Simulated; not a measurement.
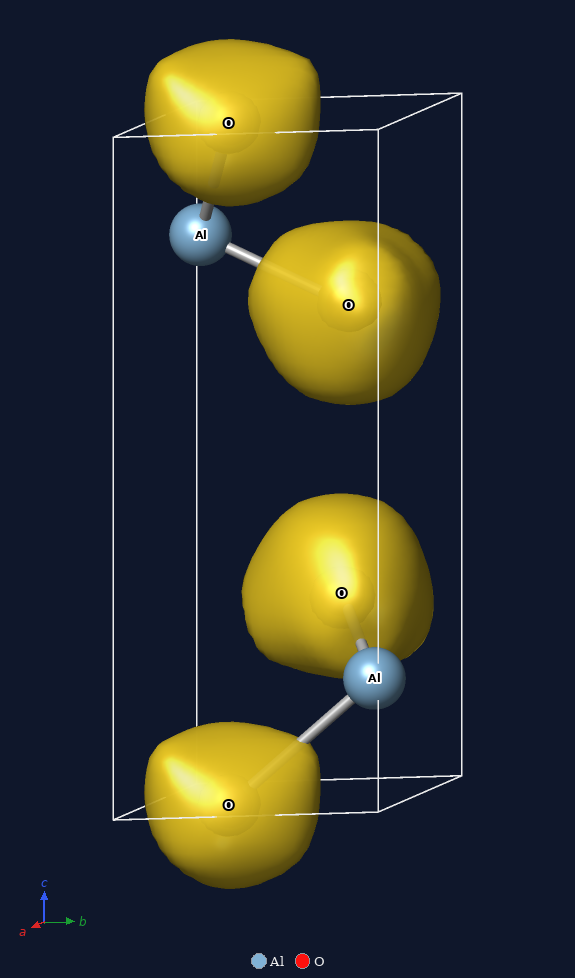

Figure 1: Al$_{2}$O$_{3}$. Isosurface of the electron localisation function at 0.65 (yellow), seen slightly off an axis. Core shells and regions of very low density are left out. Sticks mark near contacts.

Space group P1; a cell that goes back to a database of computed crystals (as listed there, or changed since), not necessarily the ambient phase.

Level of theory: DFT PBE+D3(BJ), scalar-relativistic, plane waves, PAW.

The calculation's input:

```
crystal:
  lattice:
    - [2.8672459762, 0.0, 0.0]
    - [-1.4336229881, 2.4831078543, 0.0]
    - [0.0, 0.0, 7.295768275]
  atoms:
    - { symbol: Al, position: [-0.1051706006, -0.0471183722, 0.1907631348] }
    - { symbol: Al, position: [0.1051706006, 0.0471183722, 0.8092368652] }
    - { symbol: O, position: [0.23703162, 0.6235217199, 0.2841164479] }
    - { symbol: O, position: [0.6666666667, 0.3333333333, 0.0] }
    - { symbol: O, position: [0.4296350467, 0.7098116135, 0.7158835521] }
basis:
  ecutwfc: 520.0
kpoints:
  mp_grid: { grid: [9, 9, 4] }
hamiltonian:
  xc: pbe
  dispersion: d3bj
scf:
  occupations: { method: gaussian, width: 0.05 }
output:
  forces: true
  stress: true
  eigenvalues: true
  write_density: true
  write_potential: true
  elf: true
  volumetric_format: npy
```

Command:

```sh
dft run input.yaml --threads 1 --pin off --max-ram 2048MiB --backend cpu --events-out ev --progress --plain --runs-dir out
```

Below, planes, directions and counts refer to the conventional cell (a = 2.87 Å, b = 2.87 Å, c = 7.30 Å, α = 90.00°, β = 90.00°, γ = 120.00°).

> Where are the electrons localised?

The surface consists of three regions on O in which the atom's valence shell and bonds are merged, counted in one cell of 5 atoms. Regions shared between cells count once.

Values along some short contacts:
Al–O (1.77 Å): the ELF peaks at about 0.85 in the valence shell of O, 0.7 Å from its nucleus, and is about 0.80 at the midpoint. Al–O (1.81 Å): the ELF peaks at about 0.85 in the valence shell of O, 0.7 Å from its nucleus, and is about 0.80 at the midpoint.

Time and hardware: the PBE+D3(BJ) single point behind this (5 atoms in its input) took 22 s (wall time) on one thread of Arm Neoverse V2. The host was shared with other jobs. The program was a development build.
